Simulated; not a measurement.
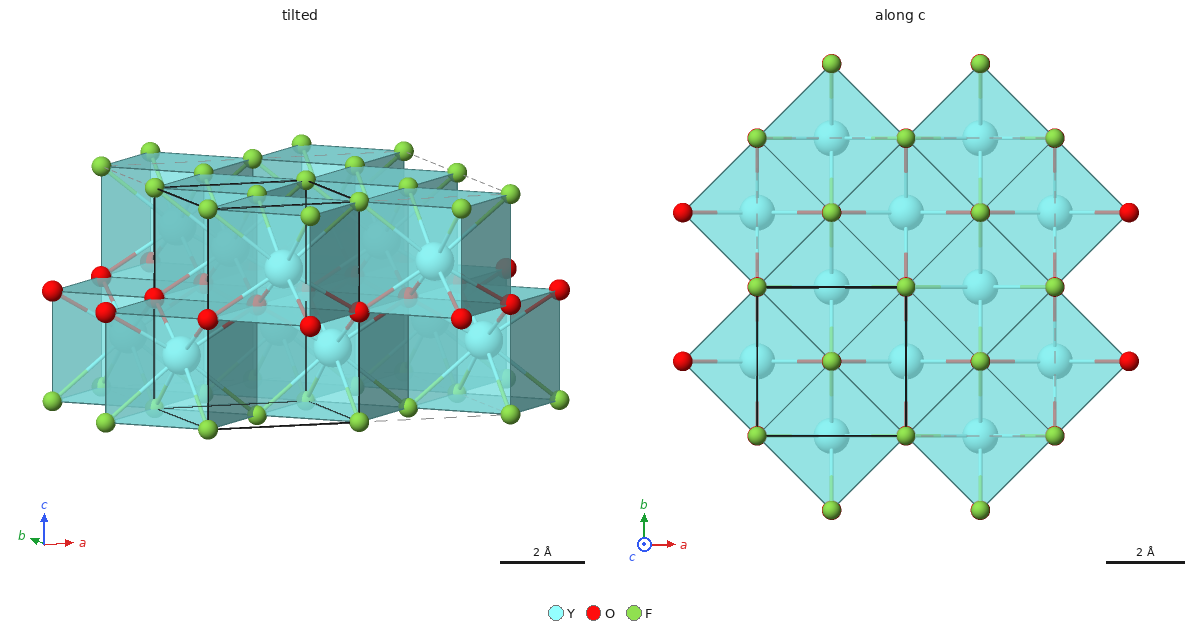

We look at a polyhedral model of the crystal slightly off an axis and along the c axis. The drawing covers 2×2×1 cells, and the solid lines enclose one conventional unit cell. Some neighbours outside the box are added. Cell: a = 3.826 Å, b = 3.826 Å, c = 5.313 Å, α = 90.00°, β = 90.00°, γ = 90.00°.

State composition, symmetry and coordination.

The formula is YOF. The symmetry is that of P4/nmm (No. 129), on a primitive tetragonal lattice. Atoms per cell: 6 (2 Y, 2 O, 2 F). The coordination shell of Y holds four O and four F in a distorted cubic arrangement (about 2.2 Å to O, 2.4 Å to F). About every O there are four Y in a distorted tetrahedral arrangement at about 2.2 Å. Around each F lie four Y in a distorted tetrahedral arrangement at about 2.4 Å. The bonds build a three-dimensional framework.

Origin of the cell: a structure listed in the Materials Project. Later steps of the study changed the cell or its atoms. It was run through an electronic-structure code as a DFT input.

Time and hardware: the run behind this (6 atoms in its input, 2 SCF iterations) needed 4.1 s on one thread of AMD EPYC 9R45 (Zen 5), with a peak memory of 0.42 GiB. The host was shared with other jobs. The program was a development build.
